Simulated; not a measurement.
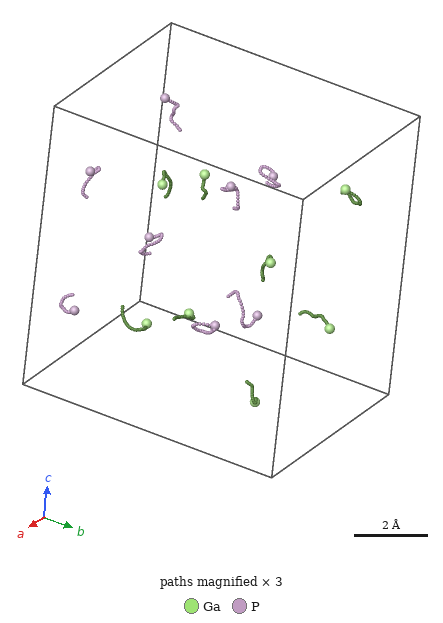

A Born-Oppenheimer molecular dynamics run of a 16-atom cell of GaP (set up in P6_3mc), 90 fs long. Dots mark each atom's position at evenly spaced times, in the colour of its element; spheres stand at the starting positions. The excursions are magnified 3 times. Seen slightly off an axis in the simulation cell.

Computed with an electronic-structure code, DFT PBE, scalar-relativistic, plane waves, PAW. Settings: plane-wave cutoff 420 eV; k-point mesh 2 × 2 × 2; Fermi-Dirac smearing 0.0689 eV; volume 1.02 times that of the reference cell; Langevin thermostat and barostat (NPT); set temperature 800 K; time step 3 fs; friction 0.02 per fs; target pressure 10 GPa.

The input:
```yaml
crystal:
  lattice:
    - [-1.9335807365, 3.3490600762, -6.3748739041]
    - [-1.9335807365, 3.3490600762, 6.3748739041]
    - [7.734322946, 0.0, 0.0]
  atoms:
    - { symbol: Ga, position: [0.9166394217, 0.4166939117, 0.3333333333] }
    - { symbol: Ga, position: [0.4166394217, 0.9166939117, 0.3333333333] }
    - { symbol: Ga, position: [0.9166394217, 0.4166939117, 0.8333333333] }
    - { symbol: Ga, position: [0.4166394217, 0.9166939117, 0.8333333333] }
    - { symbol: Ga, position: [0.3333060883, 0.3333605783, 0.1666666667] }
    - { symbol: Ga, position: [0.8333060883, 0.8333605783, 0.1666666667] }
    - { symbol: Ga, position: [0.3333060883, 0.3333605783, 0.6666666667] }
    - { symbol: Ga, position: [0.8333060883, 0.8333605783, 0.6666666667] }
    - { symbol: P, position: [0.7296939117, 0.6036394217, 0.3333333333] }
    - { symbol: P, position: [0.2296939117, 0.1036394217, 0.3333333333] }
    - { symbol: P, position: [0.7296939117, 0.6036394217, 0.8333333333] }
    - { symbol: P, position: [0.2296939117, 0.1036394217, 0.8333333333] }
    - { symbol: P, position: [0.1463605783, 0.5203060883, 0.1666666667] }
    - { symbol: P, position: [0.6463605783, 0.0203060883, 0.1666666667] }
    - { symbol: P, position: [0.1463605783, 0.5203060883, 0.6666666667] }
    - { symbol: P, position: [0.6463605783, 0.0203060883, 0.6666666667] }
basis:
  ecutwfc: 420
kpoints:
  mp_grid: { grid: [2, 2, 2], shift: [0.5, 0.5, 0.5] }
hamiltonian:
  xc: pbe
scf:
  occupations: { method: fermi_dirac, width: 0.0689 }
  lower_state_search: "off"
  convergence: { dr2_threshold: 1.0e-07 }
output:
  forces: true
  stress: true
md:
  timestep: 3.0
  n_steps: 30
  ensemble: npt_langevin
  temperature: 800.0
  initial_velocities: maxwell_boltzmann
  seed: 39335
  friction: 0.02
  pressure: 10.0
```

Command:
```bash
dft run input.yaml --threads 4 --pin off --max-ram 5120MiB --backend cpu --events-out ev --progress --plain --runs-dir out
```

**What do the traces tell about the motion?**

Root-mean-square distances from the starting positions over the second half, with the common drift of all atoms taken out: P 0.16 Å, Ga 0.15 Å. The run lasts only 90 fs, too short to tell vibration from diffusion. The mean temperature in the second half is 640 K (standard deviation 60 K). The potential energy still changes at the end, so equilibrium isn't shown. The potential energy in the second half lies on average 103 meV per atom above the first frame. The mean pressure there is 7.7 GPa. The volume ends −9.6 % from the start. The conserved quantity stays between −0.083 and 0.24 meV per atom of its start. A straight-line fit has a slope that amounts to −0.14 meV per atom over 90 fs (0.2 % of the mean kinetic energy), and the ripple about it is 0.6 % of the kinetic energy's fluctuation. With a drift under 2 % and a ripple under 7 %, the integration is accurate.

The run took roughly 7 core-minutes on a shared host.
